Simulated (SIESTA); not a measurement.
# PtSe2 (Sudovikovite) (P1) in SIESTA: convergence with EnergyShift, part 2 of 2

SIESTA 5.4.2. Earlier steps stand in the parts before.

## Step 3: With EnergyShift 0.03

run.py

```python
from ase import Atoms
from ase.calculators.siesta import Siesta
from ase.units import Ry, GPa

atoms = Atoms(
    ['Pt', 'Se', 'Se'],
    cell=[
        [3.724, 0.0, 0.0],
        [-1.862, 3.2250786037, 0.0],
        [0.0, 0.0, 5.062],
    ],
    scaled_positions=[
        [0.011333, 0.022629, 0.006602],
        [0.650345, 0.331345, 0.740001],
        [0.332382, 0.655127, 0.246311],
    ],
    pbc=True,
)

fdf = {
    'SCFMustConverge': False,
    'OccupationFunction': 'FD',
    'ElectronicTemperature': '0.05 eV',
    'MaxSCFIterations': '120',
    'SCF.Mixer.Method': 'Pulay',
    'SCF.Mixer.Weight': '0.25',
    'SCF.Mixer.History': '8',
    'SCF.DM.Tolerance': '5.0e-05',
    'SCF.H.Tolerance': '1.0e-03 eV',
    'WriteForces': 'true',
    'Charge.Mulliken': 'end',
    'PAO.Basis': ['Pt.1 5', 'n=5 0 2', '  2.281 0.000', 'n=6 0 2', '  5.524 0.000', 'n=5 1 2', '  2.657 0.000', 'n=6 1 1', '  5.524', 'n=5 2 2', '  4.122 0.000', 'Se.2 4', 'n=4 0 2', '  4.024 0.000', 'n=4 1 2', '  4.997 0.000', 'n=3 2 2', '  2.092 0.000', 'n=4 2 1', '  4.997'],
}
calc = Siesta(
    label="PtSe2",
    command="siesta < PREFIX.fdf > PREFIX.out",
    pseudo_path="pseudos",
    pseudo_qualifier="",
    xc=('GGA', 'PBE'),
    basis_set="DZP",
    mesh_cutoff=800 * Ry,
    energy_shift=0.03 * Ry,
    kpts=[6, 6, 4],
    spin="non-polarized",
    fdf_arguments=fdf,
)
atoms.calc = calc

print(f"energy = {atoms.get_potential_energy():.6f} eV")
free = atoms.get_potential_energy(force_consistent=True)
print(f"free energy = {free:.6f} eV")
print("forces (eV/A):")
print(atoms.get_forces(apply_constraint=False).round(6))
print("stress (GPa, Voigt order, tension positive):", (atoms.get_stress() / GPa).round(4))
```

Potentials or basis: PseudoDojo 0.4 standard (PBE files), DZP (energy shift 0.03 Ry; two zetas on semicore shells).

Command:

```bash
python run.py
```

Run time: 20 s. Hardware: 1 thread of Intel Xeon 6975P-C (Granite Rapids), shared host; peak memory 0.27 GiB.

It converged, with:

| Item | Value |
| --- | --- |
| Free energy | -10141.7158 eV |
| Pressure | 0.5 GPa |
| Largest force | 2.298 eV/Å |
| Band gap on the k mesh | none (metal or under the smearing width) |

## Step 4: With EnergyShift 0.02

Edit run.py of step 3 so:

```diff
@@ -31,3 +31,3 @@
     'Charge.Mulliken': 'end',
-    'PAO.Basis': ['Pt.1 5', 'n=5 0 2', '  2.281 0.000', 'n=6 0 2', '  5.524 0.000', 'n=5 1 2', '  2.657 0.000', 'n=6 1 1', '  5.524', 'n=5 2 2', '  4.122 0.000', 'Se.2 4', 'n=4 0 2', '  4.024 0.000', 'n=4 1 2', '  4.997 0.000', 'n=3 2 2', '  2.092 0.000', 'n=4 2 1', '  4.997'],
+    'PAO.Basis': ['Pt.1 5', 'n=5 0 2', '  2.360 0.000', 'n=6 0 2', '  5.842 0.000', 'n=5 1 2', '  2.765 0.000', 'n=6 1 1', '  5.842', 'n=5 2 2', '  4.387 0.000', 'Se.2 4', 'n=4 0 2', '  4.223 0.000', 'n=4 1 2', '  5.307 0.000', 'n=3 2 2', '  2.186 0.000', 'n=4 2 1', '  5.307'],
 }
@@ -41,3 +41,3 @@
     mesh_cutoff=800 * Ry,
-    energy_shift=0.03 * Ry,
+    energy_shift=0.02 * Ry,
     kpts=[6, 6, 4],
```

Potentials or basis: PseudoDojo 0.4 standard (PBE files), DZP (energy shift 0.02 Ry; two zetas on semicore shells).

Command:

```bash
python run.py
```

Run time: 24 s. Hardware: 1 thread of Intel Xeon 6975P-C (Granite Rapids), shared host; peak memory 0.28 GiB.

It converged, with:

| Property | Result |
| --- | --- |
| Free energy | -10145.2543 eV |
| Pressure | 5.2 GPa |
| Largest force | 2.363 eV/Å |
| Band gap on the k mesh | none (metal or under the smearing width) |

## Step 5: With EnergyShift 0.01

Edit run.py of step 4 so:

```diff
@@ -31,3 +31,3 @@
     'Charge.Mulliken': 'end',
-    'PAO.Basis': ['Pt.1 5', 'n=5 0 2', '  2.360 0.000', 'n=6 0 2', '  5.842 0.000', 'n=5 1 2', '  2.765 0.000', 'n=6 1 1', '  5.842', 'n=5 2 2', '  4.387 0.000', 'Se.2 4', 'n=4 0 2', '  4.223 0.000', 'n=4 1 2', '  5.307 0.000', 'n=3 2 2', '  2.186 0.000', 'n=4 2 1', '  5.307'],
+    'PAO.Basis': ['Pt.1 5', 'n=5 0 2', '  2.496 0.000', 'n=6 0 2', '  6.393 0.000', 'n=5 1 2', '  2.949 0.000', 'n=6 1 1', '  6.393', 'n=5 2 2', '  4.859 0.000', 'Se.2 4', 'n=4 0 2', '  4.566 0.000', 'n=4 1 2', '  5.831 0.000', 'n=3 2 2', '  2.360 0.000', 'n=4 2 1', '  5.831'],
 }
@@ -41,3 +41,3 @@
     mesh_cutoff=800 * Ry,
-    energy_shift=0.02 * Ry,
+    energy_shift=0.01 * Ry,
     kpts=[6, 6, 4],
```

Potentials or basis: PseudoDojo 0.4 standard (PBE files), DZP (energy shift 0.01 Ry; two zetas on semicore shells).

Command:

```bash
python run.py
```

It took 29 s on 1 thread of Intel Xeon 6975P-C (Granite Rapids), shared host; peak memory 0.32 GiB.

It converged, with:

```yaml
Free_energy: -10148.5460 eV
Pressure: 10.1 GPa
Largest_force: 2.407 eV/Å
Band_gap_on_the_k_mesh: none (metal or under the smearing width)
```

## Step 6: With EnergyShift 0.005

Edit run.py of step 5 so:

```diff
@@ -31,3 +31,3 @@
     'Charge.Mulliken': 'end',
-    'PAO.Basis': ['Pt.1 5', 'n=5 0 2', '  2.496 0.000', 'n=6 0 2', '  6.393 0.000', 'n=5 1 2', '  2.949 0.000', 'n=6 1 1', '  6.393', 'n=5 2 2', '  4.859 0.000', 'Se.2 4', 'n=4 0 2', '  4.566 0.000', 'n=4 1 2', '  5.831 0.000', 'n=3 2 2', '  2.360 0.000', 'n=4 2 1', '  5.831'],
+    'PAO.Basis': ['Pt.1 5', 'n=5 0 2', '  2.635 0.000', 'n=6 0 2', '  6.927 0.000', 'n=5 1 2', '  3.126 0.000', 'n=6 1 1', '  6.927', 'n=5 2 2', '  5.339 0.000', 'Se.2 4', 'n=4 0 2', '  4.898 0.000', 'n=4 1 2', '  6.355 0.000', 'n=3 2 2', '  2.532 0.000', 'n=4 2 1', '  6.355'],
 }
@@ -41,3 +41,3 @@
     mesh_cutoff=800 * Ry,
-    energy_shift=0.01 * Ry,
+    energy_shift=0.005 * Ry,
     kpts=[6, 6, 4],
```

Potentials or basis: PseudoDojo 0.4 standard (PBE files), DZP (energy shift 0.005 Ry; two zetas on semicore shells).

Command:

```bash
python run.py
```

Run time: 34 s. Hardware: 1 thread of Intel Xeon 6975P-C (Granite Rapids), shared host; peak memory 0.35 GiB.

Results (log left out):

```
Free energy            : -10150.0566 eV
Pressure               : 11.1 GPa
Largest force          : 2.425 eV/Å
Band gap on the k mesh : none (metal or under the smearing width)
```

## Step 7: With EnergyShift 0.003

Edit run.py of step 6 so:

```diff
@@ -31,3 +31,3 @@
     'Charge.Mulliken': 'end',
-    'PAO.Basis': ['Pt.1 5', 'n=5 0 2', '  2.635 0.000', 'n=6 0 2', '  6.927 0.000', 'n=5 1 2', '  3.126 0.000', 'n=6 1 1', '  6.927', 'n=5 2 2', '  5.339 0.000', 'Se.2 4', 'n=4 0 2', '  4.898 0.000', 'n=4 1 2', '  6.355 0.000', 'n=3 2 2', '  2.532 0.000', 'n=4 2 1', '  6.355'],
+    'PAO.Basis': ['Pt.1 5', 'n=5 0 2', '  2.732 0.000', 'n=6 0 2', '  7.326 0.000', 'n=5 1 2', '  3.260 0.000', 'n=6 1 1', '  7.326', 'n=5 2 2', '  5.692 0.000', 'Se.2 4', 'n=4 0 2', '  5.139 0.000', 'n=4 1 2', '  6.735 0.000', 'n=3 2 2', '  2.657 0.000', 'n=4 2 1', '  6.735'],
 }
@@ -41,3 +41,3 @@
     mesh_cutoff=800 * Ry,
-    energy_shift=0.005 * Ry,
+    energy_shift=0.003 * Ry,
     kpts=[6, 6, 4],
```

Potentials or basis: PseudoDojo 0.4 standard (PBE files), DZP (energy shift 0.003 Ry; two zetas on semicore shells).

Command:

```bash
python run.py
```

Wall time 41 s (1 thread of Intel Xeon 6975P-C (Granite Rapids), shared host); peak memory 0.38 GiB.

Results (log left out):

* Free energy: -10150.6340 eV
* Pressure: 11.7 GPa
* Largest force: 2.439 eV/Å
* Band gap on the k mesh: none (metal or under the smearing width)

## Step 8: With EnergyShift 0.002

Edit run.py of step 7 so:

```diff
@@ -31,3 +31,3 @@
     'Charge.Mulliken': 'end',
-    'PAO.Basis': ['Pt.1 5', 'n=5 0 2', '  2.732 0.000', 'n=6 0 2', '  7.326 0.000', 'n=5 1 2', '  3.260 0.000', 'n=6 1 1', '  7.326', 'n=5 2 2', '  5.692 0.000', 'Se.2 4', 'n=4 0 2', '  5.139 0.000', 'n=4 1 2', '  6.735 0.000', 'n=3 2 2', '  2.657 0.000', 'n=4 2 1', '  6.735'],
+    'PAO.Basis': ['Pt.1 5', 'n=5 0 2', '  2.810 0.000', 'n=6 0 2', '  7.641 0.000', 'n=5 1 2', '  3.360 0.000', 'n=6 1 1', '  7.641', 'n=5 2 2', '  5.972 0.000', 'Se.2 4', 'n=4 0 2', '  5.328 0.000', 'n=4 1 2', '  7.039 0.000', 'n=3 2 2', '  2.760 0.000', 'n=4 2 1', '  7.039'],
 }
@@ -41,3 +41,3 @@
     mesh_cutoff=800 * Ry,
-    energy_shift=0.003 * Ry,
+    energy_shift=0.002 * Ry,
     kpts=[6, 6, 4],
```

Potentials or basis: PseudoDojo 0.4 standard (PBE files), DZP (energy shift 0.002 Ry; two zetas on semicore shells).

Command:

```bash
python run.py
```

It took 50 s on 1 thread of Intel Xeon 6975P-C (Granite Rapids), shared host; peak memory 0.39 GiB.

Results (log left out):

- Free energy: -10150.9137 eV
- Pressure: 12.2 GPa
- Largest force: 2.470 eV/Å
- Band gap on the k mesh: none (metal or under the smearing width)

## Step 9: With EnergyShift 0.001

Edit run.py of step 8 so:

```diff
@@ -31,3 +31,3 @@
     'Charge.Mulliken': 'end',
-    'PAO.Basis': ['Pt.1 5', 'n=5 0 2', '  2.810 0.000', 'n=6 0 2', '  7.641 0.000', 'n=5 1 2', '  3.360 0.000', 'n=6 1 1', '  7.641', 'n=5 2 2', '  5.972 0.000', 'Se.2 4', 'n=4 0 2', '  5.328 0.000', 'n=4 1 2', '  7.039 0.000', 'n=3 2 2', '  2.760 0.000', 'n=4 2 1', '  7.039'],
+    'PAO.Basis': ['Pt.1 5', 'n=5 0 2', '  2.943 0.000', 'n=6 0 2', '  8.163 0.000', 'n=5 1 2', '  3.540 0.000', 'n=6 1 1', '  8.163', 'n=5 2 2', '  6.471 0.000', 'Se.2 4', 'n=4 0 2', '  5.658 0.000', 'n=4 1 2', '  7.550 0.000', 'n=3 2 2', '  2.937 0.000', 'n=4 2 1', '  7.550'],
 }
@@ -41,3 +41,3 @@
     mesh_cutoff=800 * Ry,
-    energy_shift=0.002 * Ry,
+    energy_shift=0.001 * Ry,
     kpts=[6, 6, 4],
```

Potentials or basis: PseudoDojo 0.4 standard (PBE files), DZP (energy shift 0.001 Ry; two zetas on semicore shells).

Command:

```bash
python run.py
```

It took 65 s on 1 thread of Intel Xeon 6975P-C (Granite Rapids), shared host; peak memory 0.44 GiB.

It converged, with:

| Property | Result |
| --- | --- |
| Free energy | -10151.1607 eV |
| Pressure | 12.8 GPa |
| Largest force | 2.443 eV/Å |
| Band gap on the k mesh | none (metal or under the smearing width) |

## Step 10: Result

| EnergyShift | energy less the tightest run, at zero smearing (meV/atom) | pressure (GPa) | largest force (eV/Å) | SCF cycles | CPU time (s) | peak memory (GiB) |
| --- | --- | --- | --- | --- | --- | --- |
| 0.05 | 5822.57 | -12.35 | 2.104 | 10 | 18 | 0.26 |
| 0.03 | 3148.23 | 0.50 | 2.298 | 10 | 20 | 0.27 |
| 0.02 | 1968.81 | 5.18 | 2.363 | 11 | 24 | 0.28 |
| 0.01 | 871.61 | 10.09 | 2.407 | 11 | 29 | 0.32 |
| 0.005 | 368.09 | 11.15 | 2.425 | 10 | 34 | 0.35 |
| 0.003 | 175.59 | 11.71 | 2.439 | 10 | 41 | 0.38 |
| 0.002 | 82.36 | 12.21 | 2.470 | 11 | 50 | 0.39 |
| 0.001 | 0.00 | 12.83 | 2.443 | 11 | 65 | 0.44 |

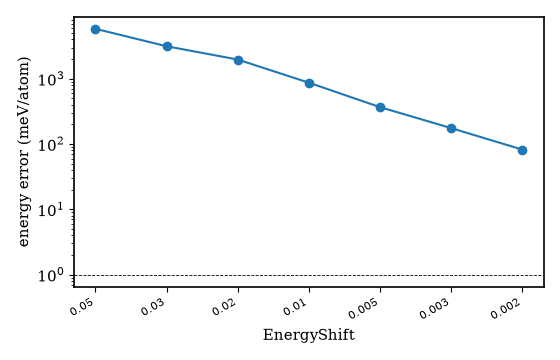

Size of the energy error against the tightest run, which is left out; errors under 0.01 meV/atom are drawn at 0.01, and the dashed line marks 1 meV/atom.

Not settled before the last step: the energy (to 1 meV/atom), the pressure (to 0.1 GPa), the largest force (to 0.005 eV/Å). The tightest run that finished is the yardstick and may itself not be fully converged.

Caveats: short orbitals over semicore shells can move pressures by several GPa; the basis of atomic orbitals isn't converged, which shifts pressures, moduli and gaps.
